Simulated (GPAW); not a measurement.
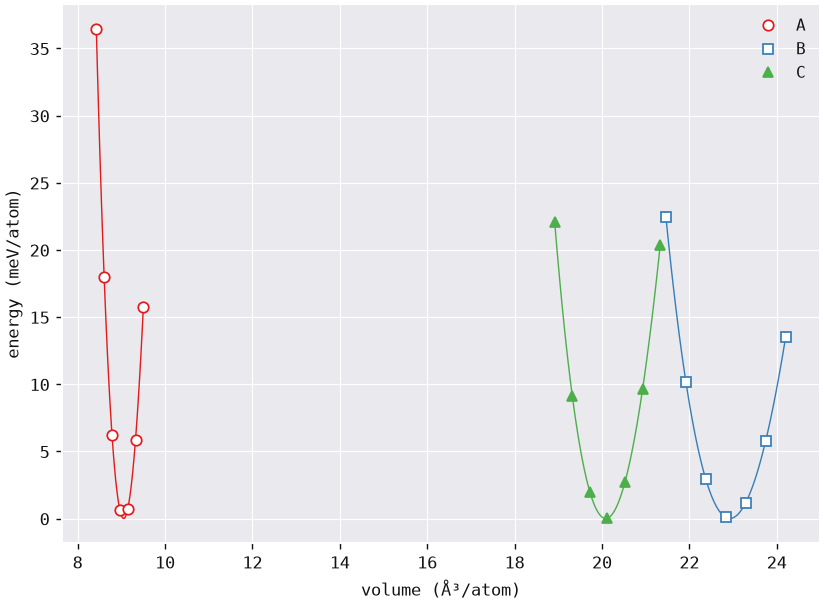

The picture above shows the energy against volume, with one curve for each compound, for BN, Ge and Si (all in space group P6_3/mmc (No. 194)). The labels are replaced by letters.

Calculation (GPAW 26.7.0): PAW DFT in plane waves, on a grid or in atomic orbitals, no spin polarisation; energies at scaled volumes of the given cell, shape and fractions fixed, counted from the fit's minimum, third-order Birch-Murnaghan fit. Level: PBEsol.

- occupations: Fermi–Dirac
- smearing width: 0.05 eV
- potentials: PAW data sets made by gpaw setup for the functional

> Which letter stands for which compound?

A: BN; B: Ge; C: Si.

Caveats: the atomic fractions, and in a volume scan the shape, are frozen while scaling, which makes layered, chain and framework solids too stiff.

Time and hardware: 3 timed runs behind this (PBEsol equation of state; inputs of 4 atoms) needed 3.6 to 7.4 min of wall time each, on one thread of Arm Neoverse V1 or Intel Xeon at 2.5 GHz (Skylake/Cascade Lake). The hosts were shared with other jobs, which can slow a run.
